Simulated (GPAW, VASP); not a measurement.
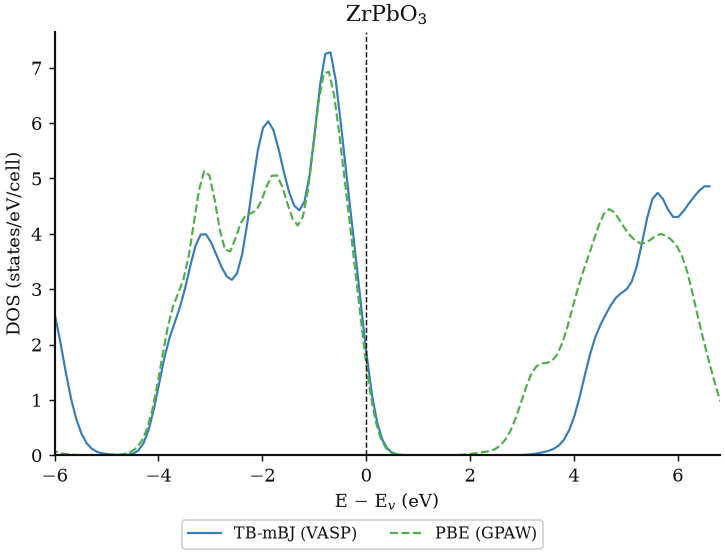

Total densities of states of cubic perovskite-type ZrPbO$_{3}$, space group Pm-3m, 5 atoms in the cell (cubic a = 4.209 Å), by two methods on the same cell. The DOS curves are built from the levels of the k mesh with Gaussians 0.55 eV wide, which also blur the band edges; ripples of that width can come from the mesh. Each is counted from its own valence-band top.

**How do the methods compare?**

TB-mBJ (VASP) gives a gap of 3.52 eV and PBE (GPAW) gives a gap of 2.27 eV.

Settings. TB-mBJ (VASP): VASP PAW PBE potentials, release 64 (Pb_d, Zr_sv, O), no spin polarisation, no spin-orbit coupling, 6×6×6 k mesh, 520 eV cutoff, Gaussian smearing of 0.02 eV (VASP). PBE (GPAW): PAW data sets generated in the run's folder for this functional, no spin polarisation, no spin-orbit coupling, 6×6×6 k mesh, 800 eV cutoff, Fermi-Dirac smearing of 0.05 eV (GPAW 26.7.0).

Gaps are the smallest over all k points computed. The two runs differ in program as well. Spin-orbit coupling is left out, which matters for Pb. ZrPbO3 is cubic only at high temperature; at room temperature it is distorted. TB-mBJ (VASP): the PAW data sets were made with another functional. TB-mBJ (VASP): this is a model potential built to give gaps, with no total energy.

Wall times: PBE band structure in GPAW, 4.7 min on one thread of Arm Neoverse V1. The hosts were shared with other jobs, which can slow a run.
